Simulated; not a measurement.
SnO

The calculation's input:

```
crystal:
  lattice:
    - [-2.692444422, 2.692533701, 0.0]
    - [-2.692444422, -2.692533701, 0.0]
    - [-1.0769777688, 1.0770134804, 9.8755476785]
  atoms:
    - { symbol: Sn, position: [-0.1463940353, 0.9999260292, 0.3661700153] }
    - { symbol: Sn, position: [0.6534580232, 7.39708e-05, 0.8661700152] }
    - { symbol: Sn, position: [0.2463940353, 0.5000739708, 0.6338299848] }
    - { symbol: Sn, position: [0.4465419768, 0.4999260292, 0.1338299848] }
    - { symbol: O, position: [0.6999014542, 0.5000985458, 0.75] }
    - { symbol: O, position: [-0.0999014542, 0.4999014542, 0.25] }
    - { symbol: O, position: [0.1999014542, 9.85458e-05, 0.75] }
    - { symbol: O, position: [0.4000985458, 0.9999014542, 0.25] }
basis:
  ecutwfc: 500
kpoints:
  mp_grid: { grid: [9, 9, 4] }
hamiltonian:
  xc: r2scan
scf:
  occupations: { method: gaussian, width: 0.03 }
output:
  forces: true
  stress: true
  eigenvalues: true
  write_density: true
  write_potential: true
  elf: true
  volumetric_format: npy
```

Run with:

```sh
dft run input.yaml --threads 2 --pin off --max-ram 5120MiB --backend cpu --events-out ev --progress --plain --runs-dir out
```

Below, planes, directions and counts refer to the conventional cell (a = 3.81 Å, b = 3.81 Å, c = 9.99 Å, α = 90.00°, β = 98.77°, γ = 90.00°).

Space group P2₁/m (the run itself found P-1); not relaxed (largest force 0.6 eV/Å).

Theory: DFT r2SCAN, scalar-relativistic, plane waves, PAW.

The density is the valence pseudo-density of a PAW calculation; it isn't the true density close to the nuclei.

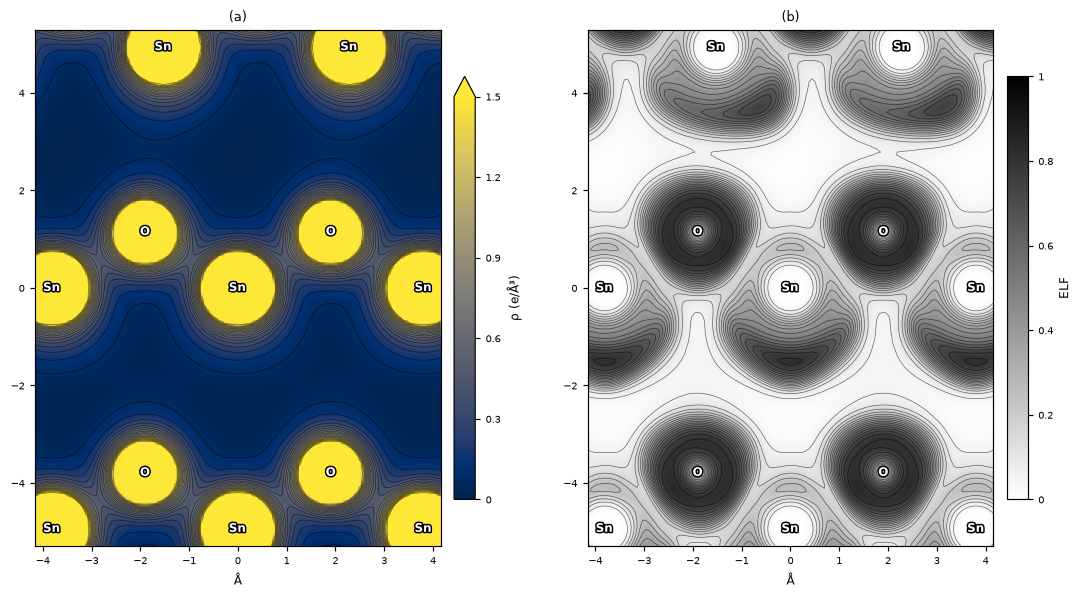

Figure 1. (a) valence electron density; (b) ELF on the (010) plane of the conventional cell.

Interpret the plot.

The plane passes through Sn and O nuclei.
Sn–O (2.22 Å): the density is about 0.46 e/Å³ at the midpoint; the ELF peaks at about 0.85 in the valence shell of O, 0.6 Å from its nucleus, and is about 0.20 at the midpoint: no shared electron pair shows on this line.
Between the atoms the lowest density in this plane is 0.01 e/Å³.

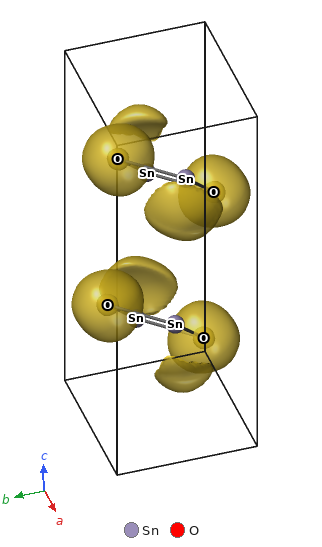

Figure 2. Isosurface of the electron localisation function at 0.6 (yellow), seen at an oblique angle. Only the valence region is drawn (cores and ρ < 0.01 e/Å³ removed). Sticks mark near contacts.

What do the ELF domains correspond to?

The ELF exceeds this value in four lobes on Sn, pointing away from the bonds (lone pairs) and four regions wrapped around O (the valence shell of each), counted in one cell of 8 atoms. Any copies at cell faces, edges or corners count once.

Does the calculation make it a metal, or give it a gap?

It is gapped, with a Kohn–Sham gap of 0.54 eV on the k-point mesh (the band edges may lie off the mesh, which would make the gap smaller).

Time and hardware: the r2SCAN single point behind this (8 atoms in its input) needed 27 s of wall time on 2 threads of AMD EPYC 9R45 (Zen 5), with a peak memory of 1.3 GiB. The host was shared, and the program was a development build.
